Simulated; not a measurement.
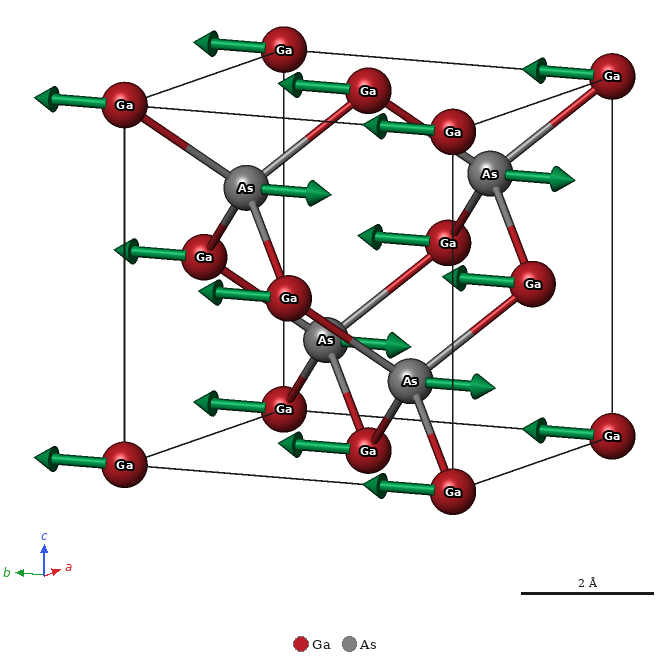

The lowest optical mode of crystalline GaAs relaxed at 4 GPa, space group F-43m (No. 216), at the zone centre. Displacements are drawn as green arrows; their common scale and sign are arbitrary. A ball-and-stick model of the conventional cell (4 times the calculation's cell), seen from a free direction. Lengths and directions refer to the drawn axes.

Method: DFT PBEsol, scalar-relativistic, plane waves, PAW. Settings: plane-wave cutoff 420 eV; k-point mesh 12 × 12 × 12; occupations fixed; target pressure 4 GPa; no spin polarisation.

Frequencies are those without the non-analytic (LO–TO) term.

Is the structure stable against all modes at this point?

Yes: this softest mode has a real frequency, and so have all others here. That speaks for this wave vector alone: the rest of the zone isn't judged here. This is the T₂ mode (triply degenerate; one member of the set is drawn) at 8.37 THz, the only optical level, infrared- and Raman-active by symmetry. The Ga sublattice moves against the As sublattice, along b; the kinetic energy is shared as Ga 52 %, As 48 %. Its infrared intensity is 7.8 (D/Å)²/amu for the set. The value is the transverse one; the longitudinal partner lies at 297 cm⁻¹.

The PBEsol phonon run behind this needed 3 min (wall time) on one thread of Arm Neoverse V2, with a peak memory of 1.4 GiB. Launch command: `dft run input.yaml --threads 1 --pin off --max-ram 3072MiB --backend cpu --events-out ev --progress --plain --runs-dir out`. The host was shared, and the program was a development build.
